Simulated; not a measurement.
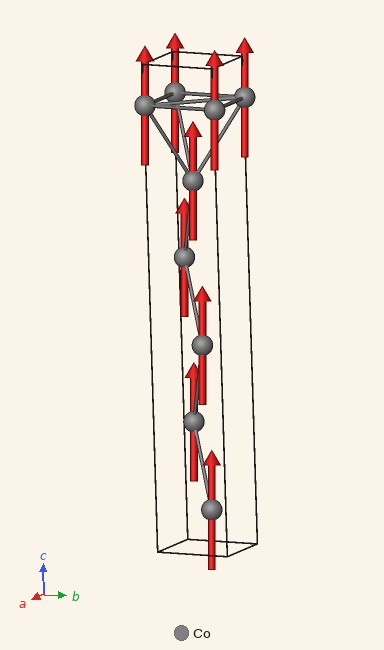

Ball-and-stick drawing of the structure, looking slightly off an axis. One simulation cell is framed, with atoms on its boundary repeated. Arrows are the site magnetic moments above 0.25 μB; longer means larger, and red and blue are up and down (without spin-orbit coupling the axis itself is arbitrary).

This is the state reached for Co. The calculation used an electronic-structure code, DFT PBE, scalar-relativistic, plane waves, PAW, with a plane-wave cutoff of 420 eV, 27×27×5 k-mesh, Gaussian smearing of 0.15 eV, collinear spins.

Which kind of magnetic order is this?

Answer. Ferromagnetic (within this cell). Site moments: 6 Co +1.7 μB. The net spin moment of the whole cell is 9.7 μB, including what lies between the atoms and on sites without an arrow.

Provenance: a structure as deposited in the Crystallography Open Database. The cell was then strained or its atoms displaced on purpose. The program was used for an electronic-structure calculation on it.

Cost: the PBE single point behind this (6 atoms in its input) needed 2.2 min of wall time on 2 threads of AMD EPYC 9R45 (Zen 5), with a peak memory of 4.3 GiB. The host was shared with other jobs. The program was a development build.
